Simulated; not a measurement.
```cif
data_structure
_symmetry_space_group_name_H-M 'P 1'
_symmetry_Int_Tables_number 1
_cell_length_a 4.6084
_cell_length_b 4.6086
_cell_length_c 3.1513
_cell_angle_alpha 90.000
_cell_angle_beta 90.000
_cell_angle_gamma 90.000
_cell_volume 66.93
loop_
_atom_site_label
_atom_site_type_symbol
_atom_site_fract_x
_atom_site_fract_y
_atom_site_fract_z
_atom_site_occupancy
Sn1 Sn 0.50000 0.50000 0.50000 1
Sn2 Sn 0.00000 0.00000 0.00000 1
O1 O 0.30498 0.30503 0.00000 1
O2 O 0.80498 0.19497 0.50000 1
O3 O 0.19502 0.80503 0.50000 1
O4 O 0.69502 0.69497 0.00000 1
```

Space group P4₂/mnm; a cell that goes back to a database of computed crystals (as listed there, or changed since), not necessarily the ambient phase; computed pressure about 20 GPa in this cell.

All numbers below come from an electronic-structure code, DFT r2SCAN, scalar-relativistic, plane waves, PAW.

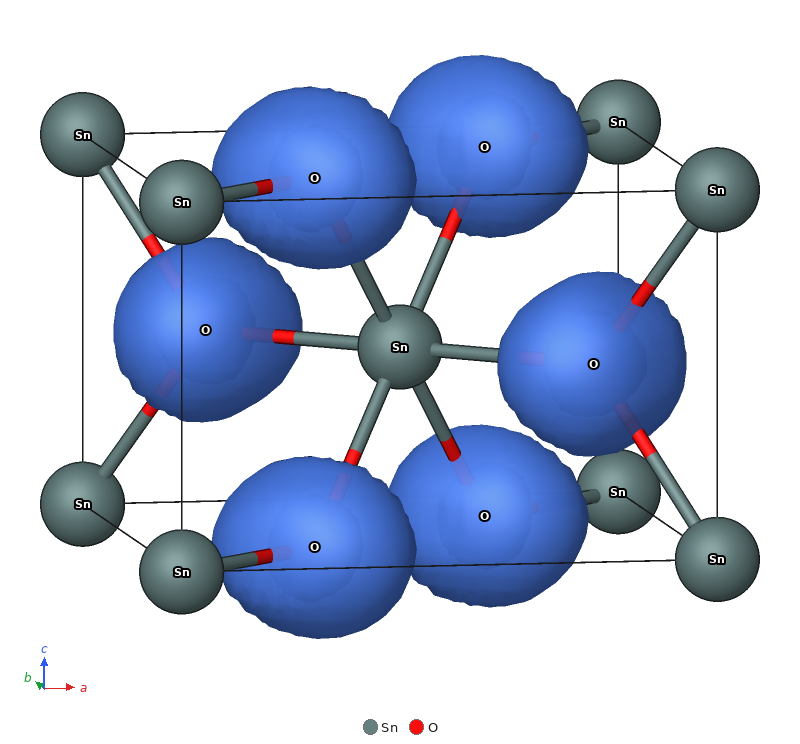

SnO2. Isosurface of the electron localisation function at 0.75 (blue), seen slightly off an axis. Core shells and regions of very low density are left out. Sticks mark near contacts.

### Identify the bonds, lone pairs and shells in this picture.

The ELF exceeds this value in four regions wrapped around O (the valence shell of each), counted in one cell of 6 atoms. Any copies at cell faces, edges or corners count once. Along the contacts the grid gives the following. Sn–O (1.99 Å): the ELF peaks at about 0.80 in the valence shell of O, 0.6 Å from its nucleus, and is about 0.25 at the midpoint (no localised pair shows between them).

### Does the calculation make it a metal, or give it a gap?

It is gapped, with a Kohn–Sham gap of 2.7 eV on the k-point mesh, an upper bound to the gap of this method.

Run time: the run behind this (6 atoms in its input) took 2.9 min of wall time on one thread of Intel Xeon at 2.5 GHz (Skylake/Cascade Lake), with a peak memory of 0.63 GiB. The command was `dft run input.yaml --threads 1 --pin off --max-ram 2560MiB --backend cpu --events-out ev --progress --plain --runs-dir out`. The host was shared, and the program was a development build.
